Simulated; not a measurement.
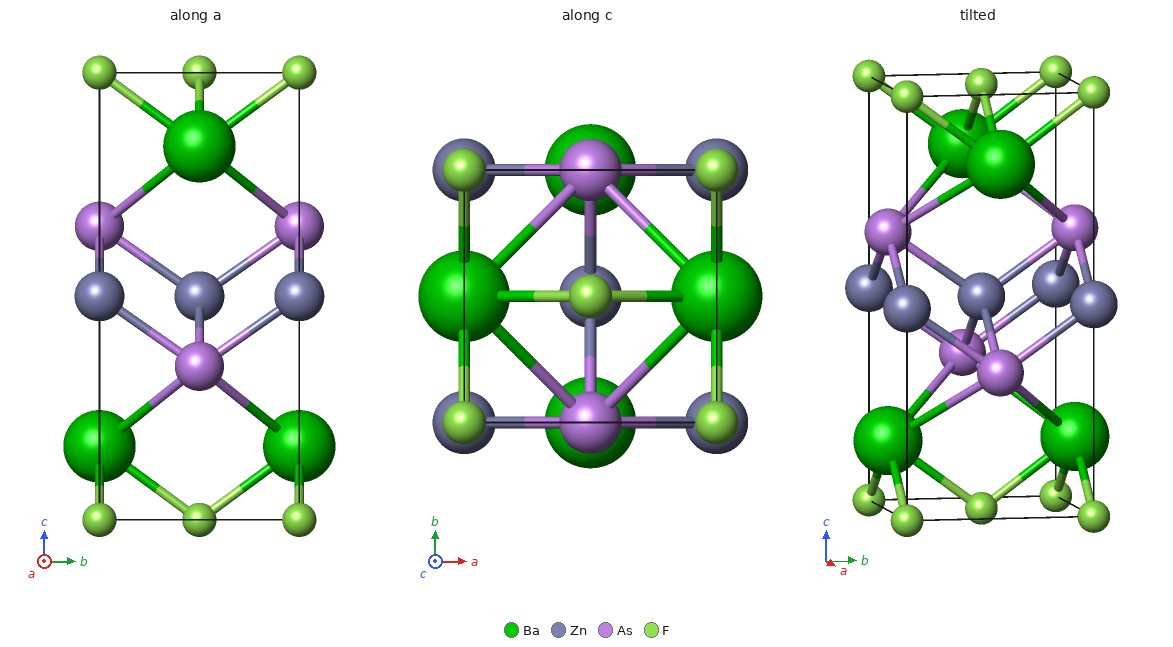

Ball-and-stick model, viewed along the a axis, along the c axis and slightly off an axis. One conventional unit cell is framed, with atoms on its boundary repeated.

Cell dimensions are a = 4.299 Å, b = 4.299 Å, c = 9.622 Å, α = 90.00°, β = 90.00°, γ = 90.00°.

A stick is drawn for As–Ba up to 4.34 Å, As–Zn up to 3.13 Å, Ba–F up to 3.36 Å (cut-off distances).

### What is the chemical formula?

BaZnAsF. The cell holds 2 Ba, 2 Zn, 2 As, 2 F, counting shared atoms by their share.

### Which space group does it belong to?

P4/nmm (No. 129), with Ba on 2c, Zn on 2b, As on 2c and F on 2a.

### How far does the bonding extend?

With all bonds counted the structure is a three-dimensional framework. Leaving out the bonds to Ba, what remains is ZnAs layers parallel to (001).

Provenance: a structure listed in the Materials Project. Earlier steps of the study may have refined or changed the cell and positions. It was the input of a calculation with the program.

The PBE+D3(BJ) single point behind this (8 atoms in its input) took 5.7 s on 2 threads of Arm Neoverse V1, with a peak memory of 0.52 GiB. The host was shared with other jobs. The program was a development build.
